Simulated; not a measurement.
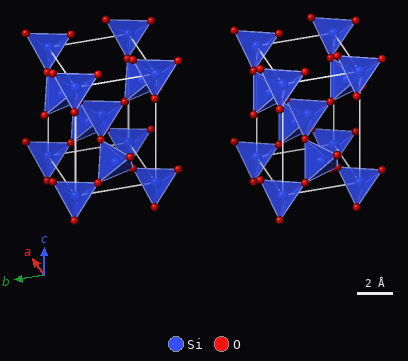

Two geometries of crystalline SiO2 (set up in I-42d), drawn at one scale. One is the start of a relaxation, the other its converged end. A polyhedral model of the conventional cell (2 times the calculation's cell), seen from a free direction. Lengths and directions refer to the drawn axes.

Theory: DFT r2SCAN, scalar-relativistic, plane waves, PAW. (plane-wave cutoff 500 eV; k-point mesh 8 × 8 × 8; occupations gaussian; smearing width 0.02 eV; no spin polarisation; cell and atoms relaxed; force threshold 0.005 eV/Å; at most 80 steps)

Which one is relaxed?

The left one is the relaxed one. The largest moves relative to the cell, 0.12 Å, are those of O atoms. Si stays in place. Cell: a = b 4.748 → 4.946 Å (+4.2 %), c 7.488 → 7.313 Å (−2.3 %). Volume +6.0 %. Among the contacts that change: O–Si 1.621 → 1.613 Å. Bond angles that change, for instance: Si–O–Si 137.6° → 145.0°. The space group stays I-42d (No. 122). Over 5 accepted moves (6 points after the start) the energy falls by 7.8 meV per atom. Largest force component: 0.19 eV/Å at the start, 0.00062 eV/Å at the end. Pressure: −1.32 GPa at the start and 0.00 GPa at the end. At 1 point the geometry stayed and the basis and grid were re-selected for the new cell (energy shift of 0.2 meV per atom at most each time).

Time and hardware: a run of the r2SCAN cell relaxation behind this (6 atoms in its input) needed 3.2 min of wall time on one thread of Arm Neoverse V1. Command: `dft run input.yaml --threads 1 --pin off --max-ram 2560MiB --backend cpu --events-out ev --progress --plain --runs-dir out`. The host was shared, and the program was a development build.
